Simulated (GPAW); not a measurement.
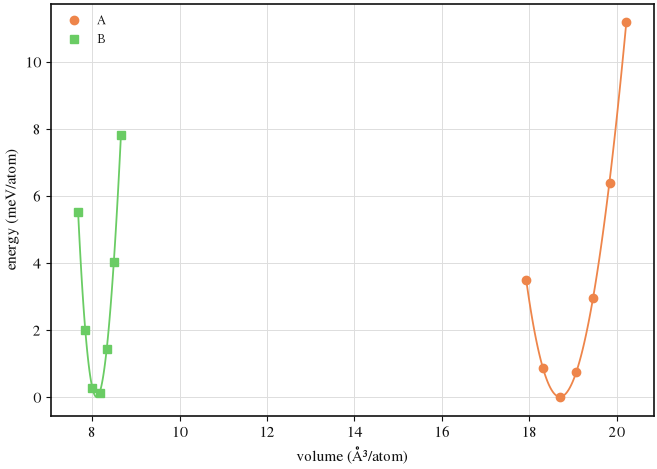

The figure compares two calculations of the energy against volume, each curve from its own zero. The first is for LiF, space group Fm-3m (No. 225).

The cell holds 2 atoms.

Calculation (GPAW 26.7.0): PAW DFT in plane waves, on a grid or in atomic orbitals, no spin polarisation; energies at scaled volumes of the given cell, shape and fractions fixed, counted from the fit's minimum, third-order Birch-Murnaghan fit. Level: PBEsol.

```csv
setting,value
k mesh,11×11×11
occupations,Fermi–Dirac
smearing width,0.05 eV
potentials,PAW data sets made by gpaw setup for the functional
wave cutoff,800 eV
program settings,basis pw
```

In the second, Li is replaced by K on all its sites, which gives KF in the same structure. The second calculation uses k mesh 9×9×9.

> Which of A and B is the second calculation, and what did the change do?

A. The equilibrium volume rises from 8.10 to 18.70 Å³/atom (+131 %) and the bulk modulus falls from 73.1 to 32.8 GPa (−55 %).

For LiF, limits of the calculation: the fit and the printed pressures may not fully agree, or the minimum may lie near the end of the range.

V0 and the bulk modulus come from third-order Birch–Murnaghan fits.

Cost: of two timed runs behind this (PBEsol equation of state; inputs of 2 atoms), the shorter took 1.8 min of wall time and the longer 1.9 min, on one thread of Arm Neoverse N1 or Arm Neoverse V2. The hosts were shared with other jobs, which can slow a run.
